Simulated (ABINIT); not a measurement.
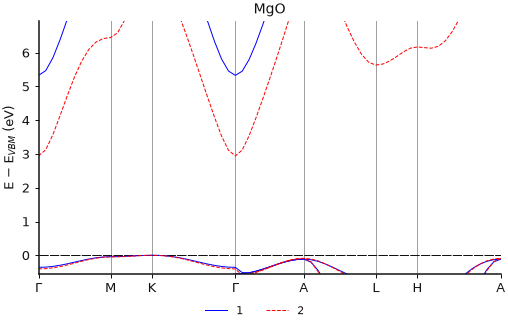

Band structures of MgO, space group P-6m2 (No. 187), 2 atoms in the cell (a = 2.938 Å, c = 2.680 Å (hexagonal axes)), by two methods on the same cell. Each is counted from its own valence-band top.

Question: Which curve is which? The methods: TB-mBJ, LDA.

Answer: 1 is TB-mBJ; 2 is LDA. TB-mBJ gives a gap of 5.33 eV along the path and LDA gives a gap of 2.94 eV along the path.

Settings. TB-mBJ: JTH PAW LDA v2.0, no spin polarisation, no spin-orbit coupling, 10×10×10 k mesh, 762 eV cutoff, Fermi-Dirac smearing of 0.05 eV (ABINIT 10.8.3 (patched build)). LDA: JTH PAW LDA v2.0, no spin polarisation, no spin-orbit coupling, 10×10×10 k mesh, 626 eV cutoff, Fermi-Dirac smearing of 0.05 eV (ABINIT).

Bands are joined in order of energy. The usual form of MgO is rocksalt. LDA, GGA and most meta-GGA functionals understate gaps. TB-mBJ: the constant c of TB-mBJ comes from the pseudo density here, which moves gaps by up to 0.3 eV between sets of potentials. TB-mBJ: the PAW data sets were made with another functional.

Wall-clock times with 2 atoms in the input: LDA band structure, 22 s; TB-mBJ band structure, 5.2 min. They ran on one thread of Arm Neoverse V2. Launch command: `abinit run.abi > log 2>&1`. The times give a sense of scale, and aren't a controlled comparison. The hosts were shared with other jobs, which can slow a run.
